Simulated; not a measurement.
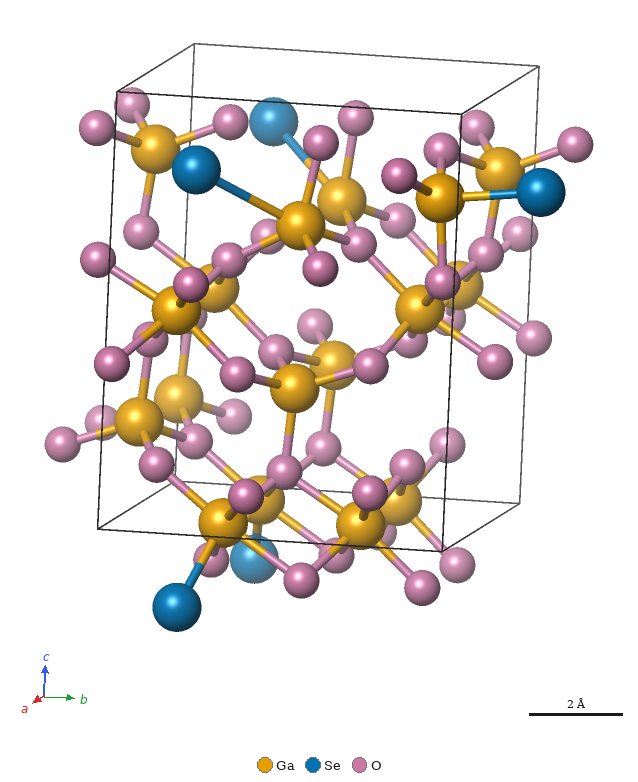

Figure 1. The input geometry (ball-and-stick view of the cell of the calculation, seen slightly off an axis; bonded neighbours outside the cell are drawn too).

# Single-point calculation of Ga₁₆SeO₂₃ (part 1 of 2)

System: Ga₁₆SeO₂₃ (defect cell, 40 atoms in the cell).
Method: DFT PBE, scalar-relativistic, plane waves, PAW, spin-polarised.

The structure derives from an entry of the Crystallography Open Database.

The input:
```yaml
crystal:
  lattice:
    - [0.0, -6.0742, -1.0e-06]
    - [4.721011, 1.51855, 5.630009]
    - [-7.492989, 1.51855, 5.630009]
  atoms:
    - { symbol: Ga, position: [0.2005722247, 0.4897624848, 0.3115581776] }
    - { symbol: Ga, position: [0.4503242239, 0.999239332, 0.8082521634] }
    - { symbol: Ga, position: [0.7012840516, 0.4872965359, 0.3141239431] }
    - { symbol: Ga, position: [0.9329977575, 0.9349314802, 0.7969972545] }
    - { symbol: Ga, position: [0.051049084, 0.0117663265, 0.194360307] }
    - { symbol: Ga, position: [0.303290842, 0.513161112, 0.6995896574] }
    - { symbol: Ga, position: [0.5504590757, 0.0083411102, 0.1963340179] }
    - { symbol: Ga, position: [0.8014908906, 0.5054331517, 0.6982606225] }
    - { symbol: Ga, position: [0.0778004777, 0.8127492121, 0.4975675715] }
    - { symbol: Ga, position: [0.3458292554, 0.3244492558, 1.0113360516] }
    - { symbol: Ga, position: [0.5779558578, 0.812722597, 0.4977801291] }
    - { symbol: Ga, position: [0.822849081, 0.3239467811, 1.01163345] }
    - { symbol: Ga, position: [0.1753881617, 0.6840167595, 0.0085741995] }
    - { symbol: Ga, position: [0.4176102809, 0.1807414718, 0.4965194792] }
    - { symbol: Ga, position: [0.6720923343, 0.6897496657, 0.0084204309] }
    - { symbol: Ga, position: [0.92202002, 0.1831896133, 0.5009819097] }
    - { symbol: Se, position: [0.0201029966, 0.2439669452, 0.8361968621] }
    - { symbol: O, position: [0.5305695991, 0.2304863823, 0.8905586535] }
    - { symbol: O, position: [0.2783542115, 0.7222616492, 0.3896760783] }
    - { symbol: O, position: [0.7772059036, 0.7208127008, 0.3850794008] }
    - { symbol: O, position: [0.2277985794, 0.2886391951, 0.598646154] }
    - { symbol: O, position: [0.7134495223, 0.2842346984, 0.5976428983] }
    - { symbol: O, position: [0.4733135327, 0.7735054188, 0.1241183772] }
    - { symbol: O, position: [0.9746134368, 0.7779819478, 0.1191647619] }
    - { symbol: O, position: [0.1401238848, 0.455735624, 0.1134707806] }
    - { symbol: O, position: [0.3901783914, 0.9552977837, 0.6104217851] }
    - { symbol: O, position: [0.6444348097, 0.4556917764, 0.1149570048] }
    - { symbol: O, position: [0.8859067892, 0.9421986041, 0.6003641951] }
    - { symbol: O, position: [0.1086507585, 0.0438681853, 0.391846005] }
    - { symbol: O, position: [0.3732613568, 0.5577205031, 0.8992355634] }
    - { symbol: O, position: [0.6093088934, 0.0435011156, 0.3928412806] }
    - { symbol: O, position: [0.8575649683, 0.5653418476, 0.8960989117] }
    - { symbol: O, position: [0.0632307317, 0.6249295709, 0.6343587511] }
    - { symbol: O, position: [0.5670713559, 0.6251302242, 0.6349263044] }
    - { symbol: O, position: [0.3139459195, 0.1208154062, 0.1311161053] }
    - { symbol: O, position: [0.8114669575, 0.1217178992, 0.1328629278] }
    - { symbol: O, position: [0.1965258907, 0.8703482098, 0.8740725749] }
    - { symbol: O, position: [0.6767608126, 0.8764322757, 0.8750367031] }
    - { symbol: O, position: [0.4325269996, 0.3704122219, 0.3612079853] }
    - { symbol: O, position: [0.9359815027, 0.37147755, 0.3659124617] }
magnetization:
  spin_polarized: true
basis:
  ecutwfc: 420
  fft_grid_basis: typed
kpoints:
  mp_grid: { grid: [2, 2, 1] }
hamiltonian:
  xc: pbe
  pseudopotentials: { kind: paw }
scf:
  occupations: { method: gaussian, width: 0.05 }
  n_extra_bands: 15
output:
  forces: true
  stress: false
  eigenvalues: true
  bader: false
  write_density: false
  volumetric_format: npy
  populations: true
  band_densities: [{ e_range: [-1.39, -0.78] }, { e_range: [0.78, 1.39] }]
  dos:
    e_range: [-30, 8]
    de: 0.02
    method: { smearing: { sigma: 0.03, scheme: gaussian } }
    projected: { site_lists: { Ga: [Ga], O: [O], Se: [Se] } }
checkpoint:
  read: start.run
  write: ck
  compress: false
  write_wavefunctions: false
  write_every: 100000
```

Run on 4 threads of Arm Neoverse N1, 98 GiB of memory available, shared host.

Command:
```bash
dft run input.yaml --threads 4 --pin off --max-ram 10240MiB --backend cpu --events-out ev --progress --plain --runs-dir out
```

Output:
```
Warning: checkpoint.read: spin seed differs: saved 808f87ac0b34…, current 742932df1470…; the loaded state replaces the seed-built initial guess (but the starting_ns of a DFT+U solve that opens without the state's occupation matrices), so the run may converge into the producing seed's basin, or, where the symmetry group that follows from this deck's starting moments and starting_ns does not hold the saved magnetisation, lose that magnetisation at its first build. Where atoms have moved since the state was saved, this difference can also decide whether moments are moved with them. A self-consistent run of this deck without the state starts from its starting moments and, under a DFT+U term, its starting_ns
scf.n_extra_bands = 15 over 181 filled bands (N_el = 362.0): the run solves 196 bands
Engine: dft, aarch64-unknown-linux-gnu
Pseudopotentials: kind: paw
Pseudopotential: Ga, paw, valence charge 13, recommended cutoff 420 eV (normal), Ga.paw
Pseudopotential: Se, paw, valence charge 16, recommended cutoff 420 eV (normal), Se.paw
Pseudopotential: O, paw, valence charge 6, recommended cutoff 420 eV (normal), O.paw
Functional definition: PBE
  parameter kappa = 0.804
  parameter beta = 0.06672455060314922
  exchange = pbe_x(kappa = kappa, mu = beta*pi^2/3)
  correlation = pbe_c(beta = beta)
Crystal: 40 atoms, lattice volume = 417.692 Å³
Basis set: ecut = 420 eV, 8183 PW (Γ), exchange–correlation on 90×108×128 points (8 copies of the dense FFT grid, shifted against one another)
Bands: 196, of which v1, the nominal top of the filled ones, is band 181 counted from 1 (180 counted from 0)
Symmetry: 1 space group operations
Space group: P1 (ITA 1), of the structure as read, at distance tolerance 7.5e-5 Å
k-points: 4
Non-local potential: Ga, projectors of the file, l = 0: 2, l = 1: 2, l = 2: 3, l = 3: 1
Non-local potential: Se, projectors of the file, l = 0: 2, l = 1: 2, l = 2: 3, l = 3: 1
Non-local potential: O, projectors of the file, l = 0: 2, l = 1: 2, l = 2: 1
PAW form: soft (Blöchl's): semilocal exchange-correlation on the pseudo side does not see the compensation charge
PAW one-centre angular grid: Ga, 590 points (default); XC on 64 Gauss nodes
PAW one-centre angular grid: Se, 590 points (default); XC on 64 Gauss nodes
PAW one-centre angular grid: O, 110 points (default); XC on 64 Gauss nodes
Initial density: read from a saved state, or passed on in memory by an earlier SCF of this step, an earlier step, the calling program or the single point that the run made first
Stability of the state it starts from, as read at its close in the collinear treatment: not read negative (Ritz values of 1 − χ₀K, real part plus size of imaginary part, from 0.95 to 0.99, by the mixing steps under no symmetry, where an eigenvalue check first deferred convergence); its run was given moments
Initial wavefunctions: pseudopotential atomic-orbital guess
Functional: x = pbe(κ = 0.804, μ = 0.2195149727645171), c = pbe(β = 0.06672455060314922)
iter 1 solved again at ethr=4.83e-9 eV; its pass at ethr=3.10e-3 eV (dr2=1.75e-5 eV) is discarded
SCF iter   1: F=—  HF=-79058.941837 eV  |F-HF|=—  |Δ(HF+E_count)|=         —  Δρ=7.75e-7 (↑7.24e-7 ↓7.75e-7)  dr2=7.48e-9  dr2_m=4.66e-11  M=0.000 μB ∫|m|=0.000 μB  β_m=0.30  ethr=4.83e-9  ⟨swp⟩=3.5  Hψ=11652  notcnv=0
preconditioner: auto → Resta (q_TF=auto, 2.664 Å⁻¹)  ε∞=5.8  [insulator: Δε(μ)=1.580 eV  Ē_g=15.575 eV  σ=0.050 eV  W_gap=1.00  n_scr=132 (ndim 8)  ℏωp=34.1 eV  f_vac=0.011  D(μ)=0.00/eV (n_scr^D=0)  ε∞_Penn≈5.8]
spin=Collinear: Resta preconditioning applied to the charge; magnetization (m = ρ↑ − ρ↓) channel mixes plain (no charge-response kernel on spin).
SCF iter   2: F=-79058.941837 eV  HF=-79058.941837 eV  |F-HF|=1.88e-9  |Δ(HF+E_count)|=   4.96e-9  Δρ=4.15e-7 (↑4.08e-7 ↓4.15e-7)  dr2=2.76e-9  dr2_m=2.77e-11  M=0.000 μB ∫|m|=0.000 μB  ethr=2.07e-12  ⟨swp⟩=7.0  Hψ=5668  notcnv=0
SCF 1 converged in 2 iterations: F = -79058.941837 eV  dr2 = 2.76e-9
  greatest PAW one-centre occupation: 1.000 electrons in one spin orbital (limit 2), on the Se atom at site 16 (counted from 0), in its partial waves of l = 2
NSCF: frozen V_eff on 4 k-points
SCF converged after 2 iterations
Magnetization: 0.0000 μB (181.0000 up, 181.0000 down)
Absolute magnetization: 0.0000 μB (∫|ρ↑−ρ↓|, with the PAW one-centre terms)
Spin contamination: 0.0000 ħ² per cell (⟨S²⟩ above its minimum at these occupations)
Per-site moments (μB) at R_I (Å): [(-9.43628317931633e-9, 0.7516862191392143), (-2.225490687533669e-8, 0.7541044990112497), (-1.0372337936447725e-8, 0.7452653311947776), (-4.852600462680756e-8, 0.7458188575534997), (-1.2925123739498063e-8, 0.751381184760087), (-1.2002354636476482e-8, 0.7649786698204231), (-1.1686639097475681e-8, 0.7505379321013285), (-1.097524892795822e-8, 0.7571537298368735), (-1.353566374140095e-8, 0.7936191477422183), (-6.414811146567001e-8, 0.7915988916334816), (-1.4188275896206685e-8, 0.7936385195936672), (-6.250606111639397e-8, 0.791525991195997), (-2.3087834113850292e-8, 0.7881064523434382), (-9.893661130995735e-9, 0.7835874974360685), (-2.2789999287689874e-8, 0.785930757767635), (-1.5553604636152694e-8, 0.7938375684333241), (-3.3666700394373387e-7, 0.9407894083654382), (3.803388918836589e-7, 0.7541044990112497), (2.201435187863669e-8, 0.7516862191392143), (1.7740389954469128e-8, 0.7452653311947776), (4.1402690835784976e-8, 0.7663000661180762), (4.0897854332969326e-8, 0.7571537298368735), (4.1725035848801426e-8, 0.7505379321013285), (3.570673881380685e-8, 0.751381184760087), (4.244376584337865e-7, 0.7672877672580187), (1.184470595499376e-7, 0.7693052444065287), (4.931396040029001e-7, 0.7708474075384684), (3.4434781254188466e-7, 0.7617000989670653), (1.199814275457343e-7, 0.7645053847035933), (2.3729371628354876e-7, 0.7767648175306425), (1.2157782667950842e-7, 0.7615040748548798), (2.506963051965803e-7, 0.7769131202156919), (3.7950625910723905e-8, 0.7649786698204231), (3.444932878321008e-8, 0.7650231437753489), (1.779710104502493e-7, 0.7580118539943572), (1.7832926535703309e-7, 0.7574705090178988), (2.8383552785746596e-7, 0.7477019982016326), (2.776666436712531e-7, 0.7458188575534997), (1.5419273705397873e-8, 0.7496751268094675), (1.966867161884091e-8, 0.7519375953158107)]
Free energy (F): -79058.941837 eV
Harris-Foulkes:  -79058.941837 eV  (|F-HF|=1.88e-9)
Internal energy: -79058.941837 eV  (E = F + TS)
E sigma→0 (E₀):  -79058.941837 eV
Fermi energy:    10.586905 eV
--- Per-component energies (eV) ---
  E_band       = -519.335664
  E_kinetic    = 6054.251167
  E_local      = -37513.008312  (includes V_loc(G=0)·N_el)
  E_nonlocal   = 7439.624748
  E_hartree    = 17054.576544
  E_xc         = -2892.663761
  E_vxc        = -3181.306898  (∫ρ·V_xc dr)
  E_paw        = -37517.985158  (= ΣΔE_a)
  E_vpaw       = -7428.104722  (= ΣTr[D̂ρ^β])
  E_aug_tail   = 0.054570  (compensation charges beyond the density's cutoff)
  E_ewald      = -31683.791636
  E_smearing   = -0.000000  (= −TS)
  E_closure    = -0.000000  (closes the sum)
  Σ components = -79058.941837   (vs F -79058.941837, Δ=0.00e0)
--- Forces (eV/Å), atoms counted from 1 ---
  atom   1  Ga    -0.00401636    -0.00529490     0.00005063
  atom   2  Ga     0.01069731    -0.00297623     0.00934540
  atom   3  Ga    -0.00071616     0.00439365    -0.00332940
  atom   4  Ga     0.00549702     0.00077757    -0.00869935
  atom   5  Ga    -0.00074762    -0.00272007     0.00963169
  atom   6  Ga     0.00200238    -0.00740834    -0.00422224
  atom   7  Ga    -0.00097017     0.00143154     0.00107778
  atom   8  Ga     0.00121051     0.00595355    -0.00558731
  atom   9  Ga     0.00929859    -0.00515447    -0.00250208
  atom  10  Ga    -0.00760328     0.00340870    -0.00162390
  atom  11  Ga     0.00261777     0.00027805    -0.00474846
  atom  12  Ga    -0.00403410    -0.00081142     0.00145496
  atom  13  Ga    -0.00584329     0.00417749    -0.00744071
  atom  14  Ga     0.00486678     0.00243641     0.00054779
  atom  15  Ga    -0.00654036    -0.00471906    -0.00189962
  atom  16  Ga     0.00058642    -0.00162735    -0.00087920
  atom  17  Se     0.00435211    -0.00138529     0.00151971
  atom  18  O     -0.00284064    -0.00053483    -0.00257972
  atom  19  O     -0.00110836     0.00093280    -0.00041748
  atom  20  O     -0.00069847    -0.00227969     0.00216225
  atom  21  O     -0.00055224     0.00097811     0.00362863
  atom  22  O     -0.00004358    -0.00317233    -0.00007830
  atom  23  O     -0.00051062     0.00069084     0.00004996
  atom  24  O      0.00843605     0.00135834    -0.00388707
  atom  25  O      0.00184663     0.00363479    -0.00295608
  atom  26  O     -0.00936315     0.00391163    -0.00139219
  atom  27  O      0.00326353    -0.00431557    -0.00390802
  atom  28  O     -0.00179488    -0.00125212    -0.00285643
  atom  29  O     -0.00632402    -0.00025969     0.00247824
  atom  30  O      0.00621020     0.00660870     0.00514212
  atom  31  O     -0.00432079    -0.00024171     0.00149812
  atom  32  O      0.00748281    -0.00496238     0.00310759
  atom  33  O      0.00254816     0.00633184     0.00510156
  atom  34  O     -0.00278299    -0.00037444     0.00143094
  atom  35  O      0.00045212     0.00449286     0.00115172
  atom  36  O      0.00331741    -0.00223981     0.00247413
  atom  37  O     -0.00473104    -0.00180081    -0.00128292
  atom  38  O     -0.00732173    -0.00051998     0.00262323
  atom  39  O     -0.00198208     0.00258961     0.00317520
  atom  40  O      0.00015626    -0.00033565     0.00263752
  max |Σ_I F_I| component: 3.87e-6 eV/Å
--- Band table (eV; the first three rows and the last of 8) ---
```

Time and hardware: the run behind this (40 atoms in its input, 2 SCF iterations) took 1.9 min of wall time on 4 threads of Arm Neoverse N1. The machine was shared, so the time is rough. The program was a development build.
